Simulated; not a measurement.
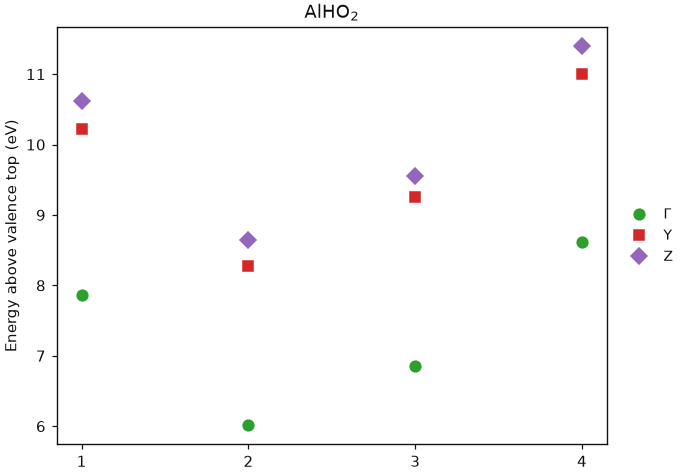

Lowest conduction level at each named k point, counted from the valence-band top at Γ, by several methods on one cell of AlHO₂, space group Pmn2_1 (No. 31), 8 atoms in the cell, relaxed with r2SCAN; a = 2.83 Å, b = 4.23 Å, c = 4.71 Å, α = 90.00°, β = 90.00°, γ = 90.00°. All runs are without spin-orbit coupling and carry no moments. In reduced coordinates of the cell that was run, Y is (0, 0.5, 0) and Z is (0, 0, 0.5). The cell is at 7 GPa in PBE.

Which column is which method? They are PBE0, r2SCAN, PBE and HSE06.

1 is HSE06; 2 is PBE; 3 is r2SCAN; 4 is PBE0.

| method | program | Γ (eV) | Y (eV) | Z (eV) |
| --- | --- | --- | --- | --- |
| PBE | unnamed code | 6.01 | 8.28 | 8.65 |
| r2SCAN | unnamed code | 6.86 | 9.26 | 9.56 |
| HSE06 | unnamed code | 7.86 | 10.22 | 10.62 |
| PBE0 | unnamed code | 8.61 | 11.00 | 11.40 |

Does PBE0 shift these levels rigidly from PBE?

The shifts are +2.60 eV at Γ, +2.72 eV at Y and +2.75 eV at Z, and at points that aren't plotted +2.75 eV (T), +2.81 eV (X), +2.69 eV (U), +2.86 eV (S) and +2.77 eV (R): over the named points that both runs hold, a spread of 0.26 eV on a mean of 2.74 eV, so one shift describes them only roughly.

Settings. PBE: built-in PAW set, 10×6×6 k mesh, 420 eV cutoff, Fermi-Dirac smearing of 0.02 eV. r2SCAN: built-in PAW set, 10×6×6 k mesh, 500 eV cutoff, fixed occupations. HSE06: built-in PAW set, 6×4×4 k mesh, 420 eV cutoff, fixed occupations. PBE0: built-in PAW set, 6×4×4 k mesh, 420 eV cutoff, fixed occupations.

r2SCAN, HSE06 and PBE0: the PAW data sets were made with another functional. LDA, GGA and most meta-GGA functionals understate gaps. In reduced coordinates of the cell that was run, T is (0, 0.5, 0.5), X is (0.5, 0, 0), U is (0.5, 0, 0.5), S is (0.5, 0.5, 0) and R is (0.5, 0.5, 0.5).

Wall-clock times with 8 atoms in the input: PBE band structure, 9.8 s on 2 threads; r2SCAN single point, 14 s on 2 threads; HSE06 single point, 73 s on one NVIDIA H100 GPU, with 2 threads; PBE0 single point, 92 s on one NVIDIA H100 GPU, with 2 threads. They ran on 2 threads of AMD EPYC 7R13 (Zen 3), plus one NVIDIA H100 GPU for 2 of the runs. Each time covers all that its run computed. The hosts were shared with other jobs. The program was a development build.
